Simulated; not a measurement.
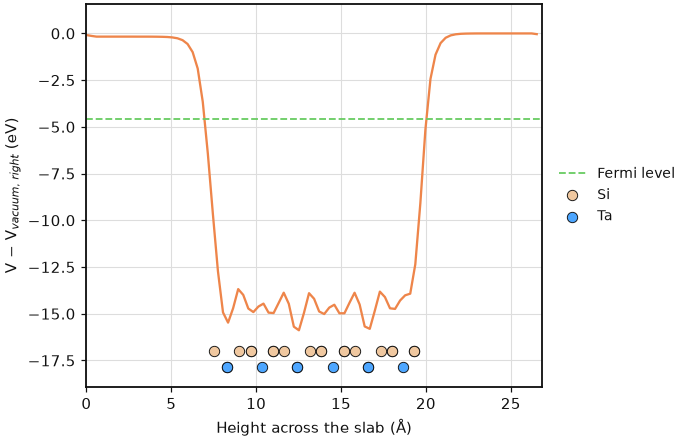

Plane-averaged electrostatic potential energy of an electron across the slab; circles at the bottom mark the heights of the atoms.

Input of the run:

```
crystal:
  lattice:
    - [4.8056401702, 0.0, 0.0]
    - [0.0, 6.5971690318, 0.0]
    - [0.0, 0.0, 26.8240477842]
  atoms:
    - { symbol: Si, position: [0.0, 0.6666666667, 0.2795998598] }
    - { symbol: Ta, position: [0.25, 0.0, 0.3078640501] }
    - { symbol: Ta, position: [0.75, 0.3333333333, 0.3078640501] }
    - { symbol: Si, position: [0.5, 0.6666666667, 0.3361282403] }
    - { symbol: Si, position: [0.2616281678, 0.3333333333, 0.360784162] }
    - { symbol: Si, position: [0.7383718322, 0.0, 0.360784162] }
    - { symbol: Ta, position: [0.0, 0.6666666667, 0.3854400837] }
    - { symbol: Si, position: [0.2616281678, 0.0, 0.4100960055] }
    - { symbol: Si, position: [0.7383718322, 0.3333333333, 0.4100960055] }
    - { symbol: Si, position: [0.5, 0.6666666667, 0.4347519272] }
    - { symbol: Ta, position: [0.75, 0.0, 0.4630161174] }
    - { symbol: Ta, position: [0.25, 0.3333333333, 0.4630161174] }
    - { symbol: Si, position: [0.0, 0.6666666667, 0.4912803077] }
    - { symbol: Si, position: [0.7616281678, 0.3333333333, 0.5159362294] }
    - { symbol: Si, position: [0.2383718322, 0.0, 0.5159362294] }
    - { symbol: Ta, position: [0.5, 0.6666666667, 0.5405921511] }
    - { symbol: Si, position: [0.7616281678, 0.0, 0.5652480728] }
    - { symbol: Si, position: [0.2383718322, 0.3333333333, 0.5652480728] }
    - { symbol: Si, position: [0.0, 0.6666666667, 0.5899039945] }
    - { symbol: Ta, position: [0.25, 0.0, 0.6181681848] }
    - { symbol: Ta, position: [0.75, 0.3333333333, 0.6181681848] }
    - { symbol: Si, position: [0.5, 0.6666666667, 0.646432375] }
    - { symbol: Si, position: [0.2616281678, 0.3333333333, 0.6710882968] }
    - { symbol: Si, position: [0.7383718322, 0.0, 0.6710882968] }
    - { symbol: Ta, position: [0.0, 0.6666666667, 0.6957442185] }
    - { symbol: Si, position: [0.2616281678, 0.0, 0.7204001402] }
    - { symbol: Si, position: [0.7383718322, 0.3333333333, 0.7204001402] }
basis:
  ecutwfc: 420
kpoints:
  mp_grid: { grid: [7, 6, 1] }
hamiltonian:
  xc: pbe
scf:
  occupations: { method: gaussian, width: 0.1 }
output:
  forces: true
  stress: true
  eigenvalues: true
  write_density: true
  write_potential: true
  elf: true
  volumetric_format: npy
efield:
  axis: 3
  dipole_correction: true
  ramp_width: 0.04
```

Command:
```bash
dft run input.yaml --threads 4 --pin off --max-ram 10240MiB --backend cpu --events-out ev --progress --plain --runs-dir out
```

### Read off the work function of each face.

The work function is 4.58 eV at the right face and 4.41 eV at the left.

### How thick are slab and vacuum?

The outermost atoms are 11.8 Å apart, which leaves 15.0 Å of vacuum in a cell 26.8 Å high.

The atoms aren't at rest in this cell (largest force 1.3 eV/Å), so the relaxed material can differ. Spin-orbit coupling is left out, which matters for Ta.

The PBE single point behind this (27 atoms in its input) took 61 s on 4 threads of Intel Xeon 6975P-C (Granite Rapids), with a peak memory of 3.1 GiB. The host was shared, and the program was a development build.
